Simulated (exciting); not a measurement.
**Ca: 7 runs along one coordinate**

System: Ca (Im-3m, 1 atom in the cell).
Method: Kohn-Sham DFT of a periodic cell, PBE, all-electron LAPW+lo, shipped species files, no spin polarisation (exciting sodium).

The 7 runs differ only in the geometry, by an even scaling of the cell at fixed fractional positions. The structure derives from an entry of the Crystallography Open Database.

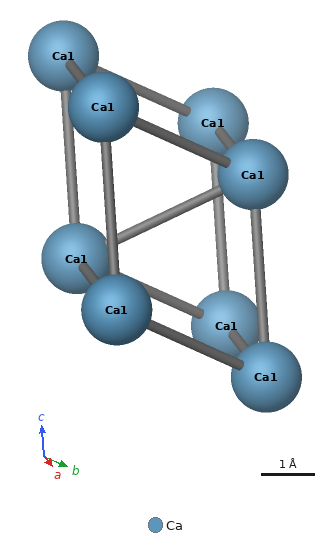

Figure 1. The structure of run 4 (ball-and-stick view of the cell of the calculation, seen slightly off an axis; atoms are numbered from 1 in the order of the input).

## Input of run 4
```
<input>
  <title>Ca</title>
  <structure speciespath="./" tshift="false">
    <crystal scale="1">
      <basevect>-4.232986519162 4.232986519162 4.232986519162</basevect>
      <basevect>4.232986519162 -4.232986519162 4.232986519162</basevect>
      <basevect>4.232986519162 4.232986519162 -4.232986519162</basevect>
    </crystal>
    <species speciesfile="Ca.xml" rmt="2.2">
      <atom coord="0.000000000000 0.000000000000 0.000000000000"/>
    </species>
  </structure>
  <groundstate do="fromscratch" ngridk="8 8 8" rgkmax="8.5" gmaxvr="14" lmaxapw="10" lmaxmat="10" lmaxvr="8" xctype="GGA_PBE" stype="Fermi Dirac" swidth="0.00183747" nempty="8" ValenceRelativity="iora*" epsengy="1e-05" epspot="1e-05" maxscl="60" tforce="true" outputlevel="normal"/>
</input>
```

Command:
```bash
OMP_NUM_THREADS=1 exciting_smp
```

Lattice vectors (Å) and fractional positions of run 4:
```
  -2.240000    2.240000    2.240000
   2.240000   -2.240000    2.240000
   2.240000    2.240000   -2.240000
Ca  0.000000  0.000000  0.000000
```

Run 3 has the same physical settings and fractional positions; its lattice vectors (Å) are:
```
  -2.224966    2.224966    2.224966
   2.224966   -2.224966    2.224966
   2.224966    2.224966   -2.224966
```

## Results, with one run withheld

| run | volume per atom (Å³) | free energy per atom, from the lowest run given (meV) |
| --- | --- | --- |
| 1 | 42.260 | 0.00 |
| 2 | 43.159 | 0.99 |
| 3 | 44.059 | ? |
| 4 | 44.958 | 8.46 |
| 5 | 45.857 | 14.64 |
| 6 | 46.756 | 22.14 |
| 7 | 47.655 | 30.89 |

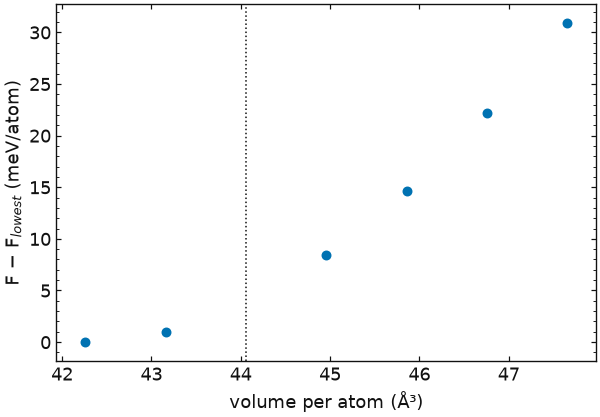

Figure 2. Free energy per atom of the runs given; the dotted line marks run 3.

Fit the runs given and predict run 3.

A cubic polynomial in V^(−2/3) (the Birch–Murnaghan form), fitted to the 6 runs given, misses them by at most 0.02 meV per atom. With x = V^(−2/3) − 0.07900 Å⁻², it reads F = 8.9546 − 5265 x + 7.7081e+05 x² + 1.0042e+06 x³ (meV per atom). At run 3 it gives 3.87 meV per atom, and the run itself gives 3.80. The fit has its minimum at 42.283 Å³ per atom, where V d²F/dV² gives 17.9 GPa: the bulk modulus at this level, since symmetry fixes the shape and the positions.

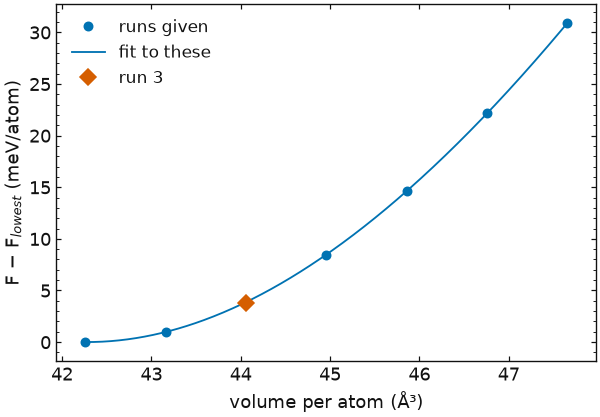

Figure 3. The fit and the withheld run.

## Some lines of the output (run 3)
```
[...]
 Absolute change in total energy   (target) :  0.284178E-03  ( 0.100000E-04)
 Total energy                               :      -680.39795886
 Fermi energy                               :         0.11573050
 DOS at Fermi energy (states/Ha/cell)       :        45.66650387
 Absolute change in total energy   (target) :  0.238609E-03  ( 0.100000E-04)
 Total energy                               :      -680.39795653
 Fermi energy                               :         0.11573052
 DOS at Fermi energy (states/Ha/cell)       :        45.66648747
 Absolute change in total energy   (target) :  0.232991E-05  ( 0.100000E-04)
 Total energy                               :      -680.39795759
 DOS at Fermi energy (states/Ha/cell)       :        45.66648467
 Absolute change in total energy   (target) :  0.105483E-05  ( 0.100000E-04)
 Total energy                               :      -680.39795732
 DOS at Fermi energy (states/Ha/cell)       :        45.66648436
```

Wall times: PBE equation of state (6 runs), 24 to 30 s each; PBE single point, 27 s. They ran on one thread of Arm Neoverse V2. This isn't a like-for-like benchmark. The hosts were shared with other jobs, which can slow a run.
